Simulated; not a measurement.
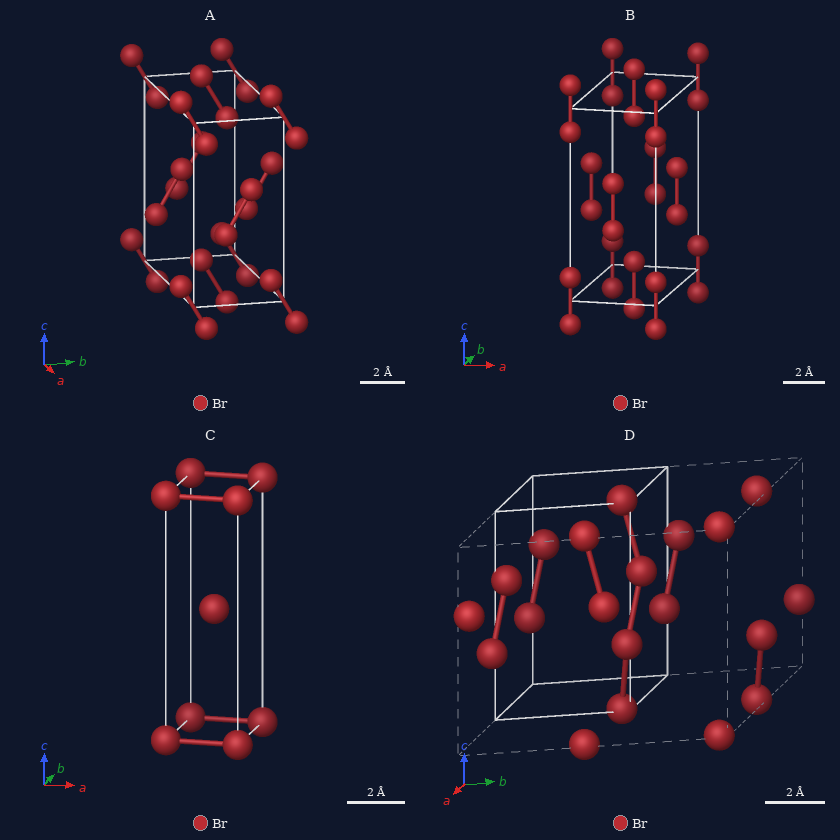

Four structures of Br, each relaxed to rest (conventional cells in solid outline, small ones repeated, each panel with its own scale). Method: DFT PBE, scalar-relativistic, plane waves, PAW, without spin polarisation.

Give the type and space group of each panel.

A: 8 atoms a cell on a base-centred orthorhombic lattice, Cmce; B: 8 atoms a cell on a face-centred orthorhombic lattice, Fmmm; C: 2 atoms a cell on a body-centred orthorhombic lattice, Immm; D: 3 atoms a cell on a primitive hexagonal lattice, P3_121.

Rank them by energy, lowest first.

A, then D (+36 meV/atom), B (+53 meV/atom) and C (+111 meV/atom), energies at zero smearing.

Collect the results in a table.

| panel | structure | E − E(lowest) (meV/atom) | volume (Å³/atom) | gap (eV) |
| --- | --- | --- | --- | --- |
| A | Cmce | 0 | 40.6 | 1.37 |
| D | P3_121 | 36 | 48.2 | metal |
| B | Fmmm | 53 | 44.2 | 0.29 |
| C | Immm | 111 | 39.5 | metal |

Some of these may be structure types tried for this composition rather than known phases, and the most stable form need not be among them. Gaps are taken on the k-mesh, the band path or extra points of each run.

Wall times: PBE cell relaxation (3 runs), 30 s to 2.2 min each on 1 to 2 threads (processor not recorded); PBE elastic-constant run (4 atoms), 3.6 min on one thread of Intel Xeon 6975P-C (Granite Rapids). Each time covers all that its run computed. Some hosts were shared with other jobs. The program was a development build.
